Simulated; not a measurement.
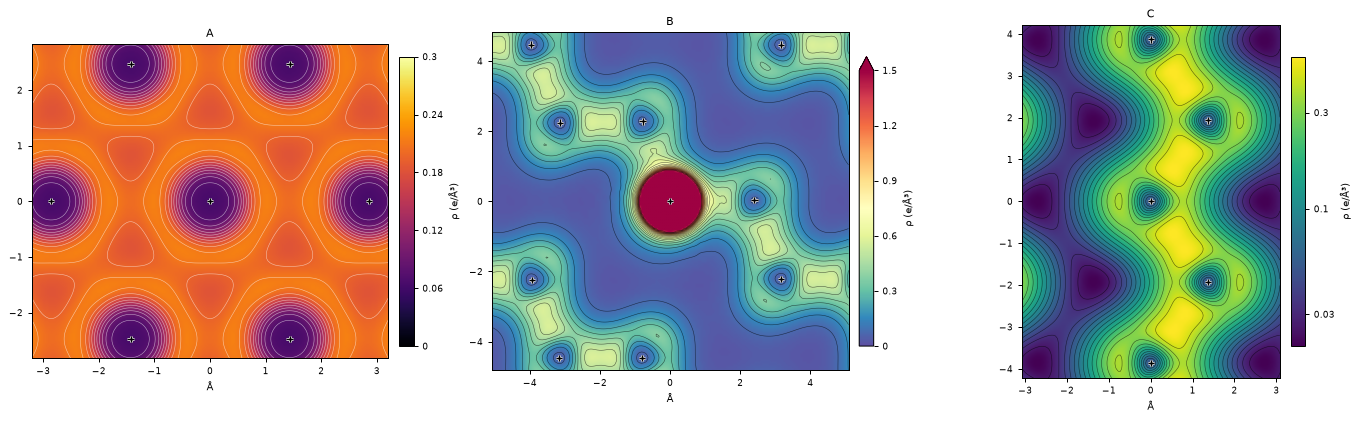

The valence charge density (pseudo) of 3 systems, each on a plane through atoms (crosses mark nuclei in the plane).

These are results of DFT PBE, scalar-relativistic, plane waves, PAW, not measurements.

System 1: Si31Au (cell charge −1, with a compensating background) (cell with a defect), the (100) plane of the calculation cell. 

System 2: Si, the (011) plane of the conventional cell. Space group Fd-3m; a structure from a database of computed crystals, not necessarily the ambient phase.

```
Si
1.0
     5.47009    0.00000    0.00000
     0.00000    5.47009    0.00000
     0.00000    0.00000    5.47009
Si
8
Direct
  0.25000 0.25000 0.25000
  0.75000 0.75000 0.25000
  0.75000 0.25000 0.75000
  0.25000 0.75000 0.75000
  0.00000 0.00000 0.00000
  0.50000 0.50000 0.00000
  0.50000 0.00000 0.50000
  0.00000 0.50000 0.50000
```

System 3: Al, the (111) plane of the conventional cell. Space group Fm-3m; a structure from a database of computed crystals, not necessarily the ambient phase; computed without spin polarisation.

```xyz
4
Lattice="4.0416 0.0000 0.0000 0.0000 4.0416 0.0000 0.0000 0.0000 4.0416" Properties=species:S:1:pos:R:3 pbc="T T T"
Al    0.0000    0.0000    0.0000
Al    2.0208    2.0208    0.0000
Al    2.0208    0.0000    2.0208
Al    0.0000    2.0208    2.0208
```

Q: Match each panel to its system.

A: Panel A is system 3, Al: the plane holds Al. Al–Al (2.86 Å): ρ is about 0.2 e/Å³ halfway. Panel B is system 1, Si31Au: the plane holds Au and Si. Si–Au (2.41 Å): ρ at the midpoint is about 0.62 e/Å³. Panel C is system 2, Si: the plane holds Si. Si–Si (2.37 Å): ρ is about 0.56 e/Å³ halfway.

Wall-clock times: PBE cell relaxation (2 runs), 0.94 to 2.1 s each; PBE relaxation (32 atoms), 70 s. They ran on 4 threads of various Arm Neoverse and Intel Xeon processors. Launch command: `dft run input.yaml --threads 4 --pin off --max-ram 8192MiB --backend cpu --events-out ev --progress --plain --runs-dir out`. This isn't a like-for-like benchmark. The hosts were shared with other jobs. The program was a development build.
